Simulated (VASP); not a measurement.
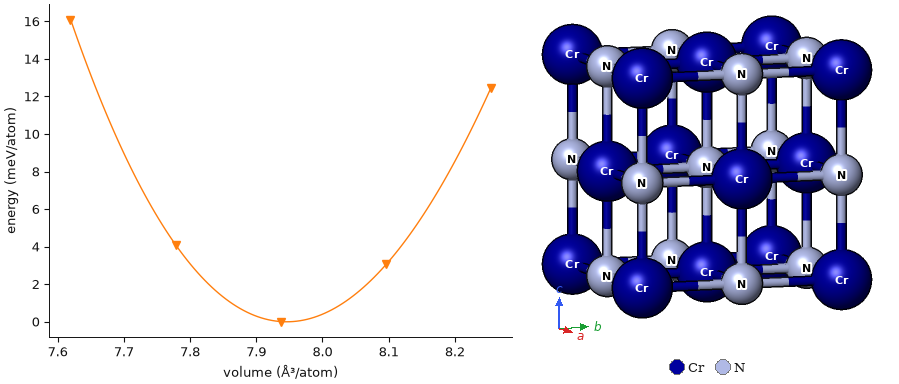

The figure shows the energy against volume for CrN, space group Fm-3m (No. 225). The conventional cell is drawn beside the plot.

The given structure:
```xyz
2
Lattice="1.4106 0.8144 2.3027 -1.4106 0.8144 2.3027 0.0000 -1.6289 2.3027" Properties=species:S:1:pos:R:3 pbc="T T T"
Cr    0.0000    0.0000    0.0000
N     0.0000    0.0000    3.4541
```

Method: plane-wave DFT, collinear spins; energies at scaled volumes of the given cell, shape and fractions fixed, counted from the fit's minimum, third-order Birch-Murnaghan fit (VASP 6.6.1). Level: LDA, collinear spin.

- k mesh: 10×10×10
- occupations: Fermi–Dirac
- smearing width: 0.05 eV
- potentials: VASP PAW LDA potentials, recommended
- wave cutoff: 520 eV

From this curve and the settings, what does the calculation give for the pressure at the same points?

The pressure falls from 16.13 GPa at volume 7.6193 Å³/atom to −12.65 GPa at 8.2542 Å³/atom, and changes sign near 7.94 Å³/atom.

| volume (Å³/atom) | pressure (GPa) |
| --- | --- |
| 7.6193 | 16.13 |
| 7.7780 | 7.80 |
| 7.9368 | 0.17 |
| 8.0955 | −6.66 |
| 8.2542 | −12.65 |

Keep in mind: the atomic fractions, and in a volume scan the shape, are frozen while scaling, which makes layered, chain and framework solids too stiff.

Run times: 6 timed runs behind this (LDA equation of state; inputs of 2 atoms) took 18 to 93 s of wall time each (median 19 s), on one MPI rank of Intel Xeon 6975P-C (Granite Rapids). Launch command: `mpirun -np 1 vasp_std > vasp.out`. The hosts were shared, so the times are rough.
